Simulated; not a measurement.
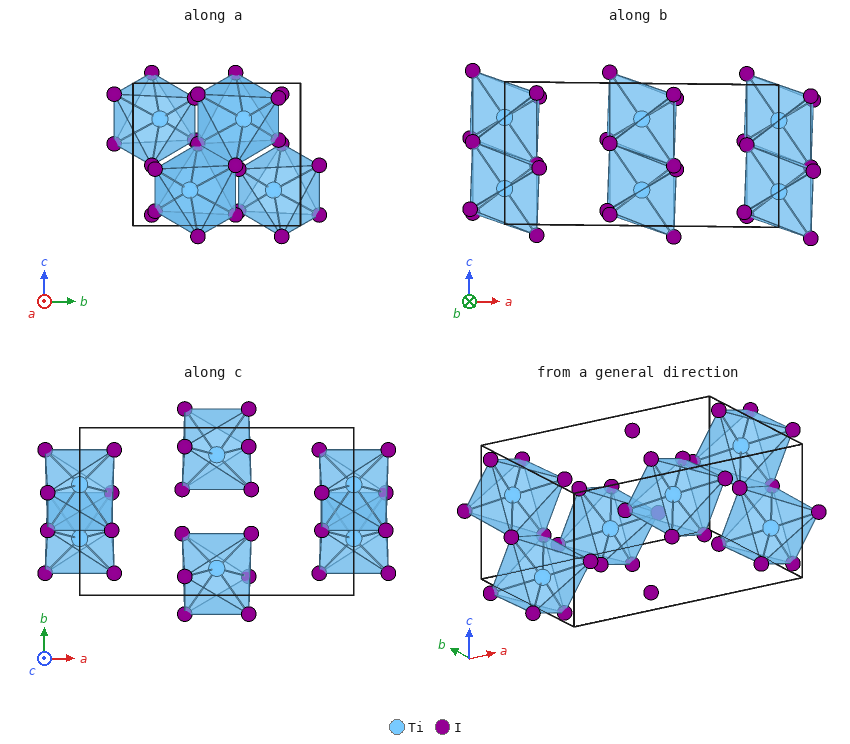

View along the a axis, along the b axis, along the c axis and from a general direction, drawn as a polyhedral model. The wireframe shows the conventional unit cell. Some atoms of the next cells are drawn as well.

Lattice: a = 13.218 Å, b = 8.075 Å, c = 6.859 Å, α = 90.00°, β = 90.65°, γ = 90.00°.

Pairs joined by sticks: I–Ti up to 3.35 Å (cut-off distances).

The composition is TiI$_{4}$.

> Identify the Bravais lattice.

Base-centred monoclinic.

> Name the space group.

C2/c (No. 15), with Ti on 4e, I on 8f and I on 8f.

> What kind of network do the bonds form?

The bonds build TiI4 chains along [001].

> State the type of polyhedra and their mode of sharing.

The polyhedra are TiI6 octahedra; they share edges.

The model was built from a structure as deposited in the Crystallography Open Database. Earlier steps of the study may have refined or changed the cell and positions. The program was used for an electronic-structure calculation on it.

The r2SCAN single point behind this (10 atoms in its input) took 64 s on 2 threads of Arm Neoverse V1, with a peak memory of 1.9 GiB. The host was shared, so the time is rough. The program was a development build.
